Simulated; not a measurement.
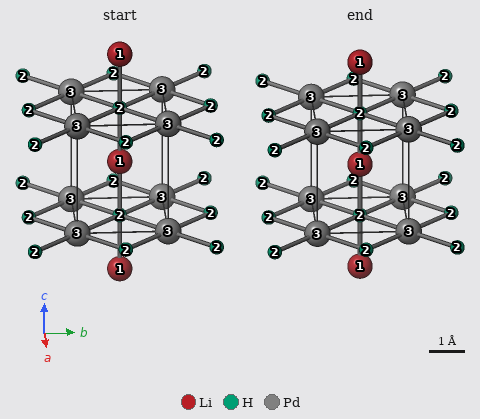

The structure of solid LiHPd (set up in P4/mmm) before (left) and after (right) a relaxation, at one scale.

The picture is a ball-and-stick view of the cell of the calculation, seen from a free direction.

Case: relaxed at 50 GPa.

These are results of an electronic-structure code, DFT PBE, scalar-relativistic, plane waves, PAW, not measurements.

The input:
```yaml
crystal:
  lattice:
    - [2.6224453664, 0.0, 0.0]
    - [0.0, 2.6224453664, 0.0]
    - [0.0, 0.0, 3.3393637737]
  atoms:
    - { symbol: Li, position: [0.5, 0.5, 0.5] }
    - { symbol: H, position: [0.5, 0.5, 0.0] }
    - { symbol: Pd, position: [0.0, 0.0, 0.0] }
basis:
  ecutwfc: 420
kpoints:
  mp_grid: { grid: [16, 16, 12] }
hamiltonian:
  xc: pbe
scf:
  occupations: { method: gaussian, width: 0.1 }
output:
  forces: true
  stress: true
  eigenvalues: true
relax:
  adjacent_minimum: "off"
  f_tol: 0.008
  max_steps: 50
  cell: { stress_tol: 0.08, p_target: 50.0 }
```

> Describe what moved and what it gained.

The atoms keep their places relative to the cell (all moves are under 0.005 Å). The volume changes by −4.0 %, with a = b 2.622 → 2.635 Å (+0.5 %), c 3.339 → 3.176 Å (−4.9 %). Some distances before and after: Li1–H2 1.670 → 1.588 Å, Li1–Pd3 2.495 → 2.448 Å, Pd3–Pd3 2.622 → 2.635 Å, H2–Pd3 1.854 → 1.864 Å. The space group stays P4/mmm (No. 123). Over 4 accepted moves (5 points after the start) the energy rises by 79.5 meV per atom. With the target pressure of 50 GPa, the enthalpy E + pV changes by −15.0 meV per atom. All forces vanish by symmetry, so only the cell relaxes. Pressure: 43.39 GPa at the start and 50.00 GPa at the end. At 1 point the geometry stayed and the basis and grid were re-selected for the new cell (energy shift of 0.2 meV per atom at most each time).

Time and hardware: the run behind this (3 atoms in its input) needed 31 s of wall time on one thread (processor not recorded). The program was a development build.
